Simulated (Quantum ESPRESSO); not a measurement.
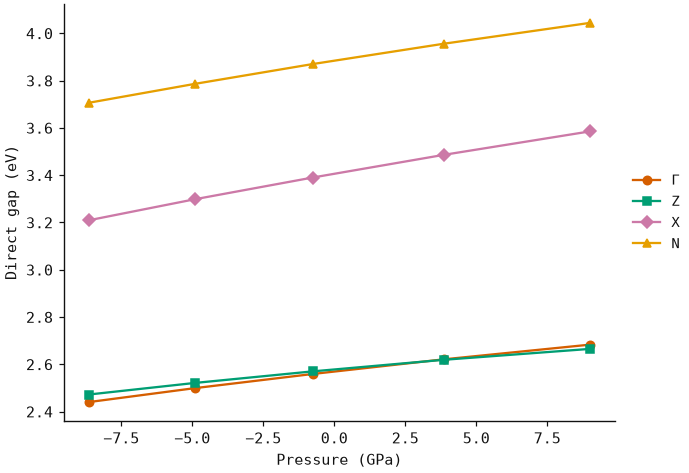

Direct gap at each named k point. In reduced coordinates of the cell that was run, Z is (0.5, 0.5, −0.5), X is (0, 0, 0.5) and N is (0, 0.5, 0).

System: anatase TiO$_{2}$, space group I4_1/amd (No. 141), 6 atoms in the primitive cell. The cell is scaled at fixed shape and fractional positions. At 11.35 Å³/atom, a = 3.784 Å, c = 9.515 Å (tetragonal axes). Level of theory: PBEsol, GBRV 1.5 PBEsol, no spin polarisation, no spin-orbit coupling, 10×10×10 k mesh, 612 eV cutoff; code Quantum ESPRESSO 7.5.

Question: How does each gap move from −8.6 GPa to 9.0 GPa?

Answer: Γ rises by 0.24 eV, Z rises by 0.19 eV, X rises by 0.37 eV and N rises by 0.33 eV.

Question: What are the pressure coefficients?

Answer: Straight lines through the points have slopes of +14 at Γ, +11 at Z, +21 at X and +19 at N (meV per GPa).

The values:
| pressure | Γ (eV) | Z (eV) | X (eV) | N (eV) | volume (Å³/atom) |
| --- | --- | --- | --- | --- | --- |
| −8.6 GPa | 2.44 | 2.47 | 3.21 | 3.71 | 11.81 |
| −4.9 GPa | 2.50 | 2.52 | 3.30 | 3.79 | 11.58 |
| −0.8 GPa | 2.56 | 2.57 | 3.39 | 3.87 | 11.35 |
| 3.9 GPa | 2.62 | 2.62 | 3.49 | 3.96 | 11.13 |
| 9.0 GPa | 2.68 | 2.67 | 3.58 | 4.04 | 10.90 |

The smallest gap over all k points computed is 2.00, 2.05, 2.09, 2.13 and 2.18 eV in turn; it lies up to 0.49 eV under the lowest value plotted. LDA, GGA and most meta-GGA functionals understate gaps.

Timing: 5 timed runs behind this (PBEsol single point; inputs of 6 atoms) needed 1.7 to 2 min of wall time each (median 1.9 min), on 2 MPI ranks of AMD EPYC 7R43 (Zen 3). Launch command: `OMP_NUM_THREADS=1 mpirun -n 2 pw.x -nk 2 -in pw.in > pw.out`. The hosts were shared, so the times are rough.
